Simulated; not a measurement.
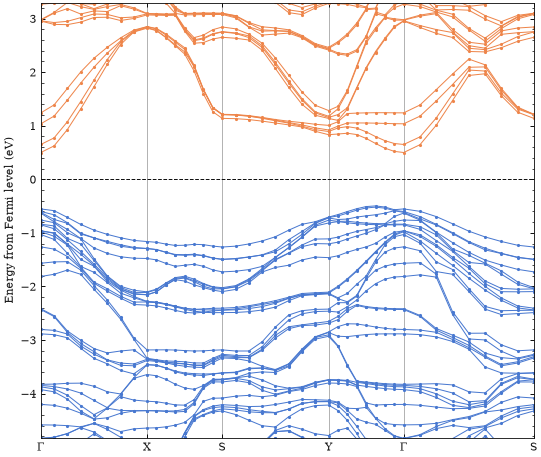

Band structure. Energies are counted from the Fermi level.

Question: Which of these calculations gave it?
A. GeSe (slab), 8 atoms in the cell, puckered type, bilayer, upper layer shifted by (0.5, 0.5); PBE+D3(BJ)
B. ZrS3 (slab), 16 atoms in the cell, bilayer, upper layer turned by 180 degrees and shifted by (0, 0.5); PBE+D3(BJ)
C. SnO (slab), 8 atoms in the cell, puckered type, bilayer, upper layer shifted by (0.5, 0.5); PBE+D3(BJ)
D. WSe2 (slab), 6 atoms in the cell, 1H type, bilayer, upper layer turned by 180 degrees and shifted by (0.667, 0.333); PBE+D3(BJ)

Answer: B. The bands leave a gap. The gap along this path is 1.00 eV, from the valence-band top between Y and Γ to the conduction-band bottom at Γ; the smallest direct gap, at Γ, is only slightly larger at 1.05 eV. The top valence band spans 0.8 eV and the lowest conduction band 2.3 eV. The direct gaps are 1.54 eV at Y, 3.98 eV at X and 2.40 eV at S.

Method: DFT PBE+D3(BJ), scalar-relativistic, plane waves, PAW, no spin polarisation, 8×6×1 k mesh, 420 eV cutoff.

Time and hardware: 4 timed runs behind this (PBE+D3(BJ) relaxation; inputs of 6 to 16 atoms) took 1.8 to 6.7 min of wall time each, on 2 to 4 threads of Arm Neoverse V1 or Arm Neoverse V2. The hosts were shared with other jobs. The program was a development build.
